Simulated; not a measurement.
The compound is InP (space group Fm-3m, No. 225), taken as a calculation's input that goes back to an entry of the Crystallography Open Database (an earlier step may have relaxed or displaced it).

```xyz
8
Lattice="5.7100 0.0000 0.0000 0.0000 5.7100 0.0000 0.0000 0.0000 5.7100" Properties=species:S:1:pos:R:3 pbc="T T T"
In    0.0000    0.0000    0.0000
P     2.8550    0.0000    0.0000
In    0.0000    2.8550    2.8550
P     2.8550    2.8550    2.8550
In    2.8550    0.0000    2.8550
P     0.0000    0.0000    2.8550
In    2.8550    2.8550    0.0000
P     0.0000    2.8550    0.0000
```

Bonds are taken as In–P below 3.2 Å. Atoms with one bond or none are removed and atoms with two bonds are replaced by edges, until no such atom is left.

Derive the underlying net.

The result is a uninodal 6-connected, three-periodic net: In and P are 6-connected nodes. It is the pcu net, known from NaCl, ReO3 and the B-X framework of perovskite. It is a single net, without interpenetration.

```tsv
node	links	point symbol	coordination sequence
In and P	6	4¹²·6³	6 18 38 66 102 146 198 258 326 402
```

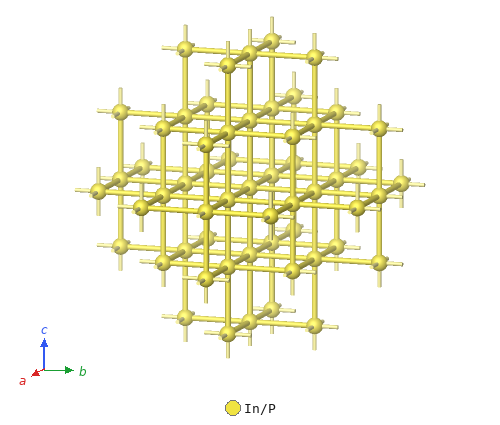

Nodes are coloured by topological kind. Edges to nodes outside the piece are drawn as stubs.

The r2SCAN single point behind this (2 atoms in its input) needed 7.4 s of wall time on one thread (processor not recorded). The program was a development build.
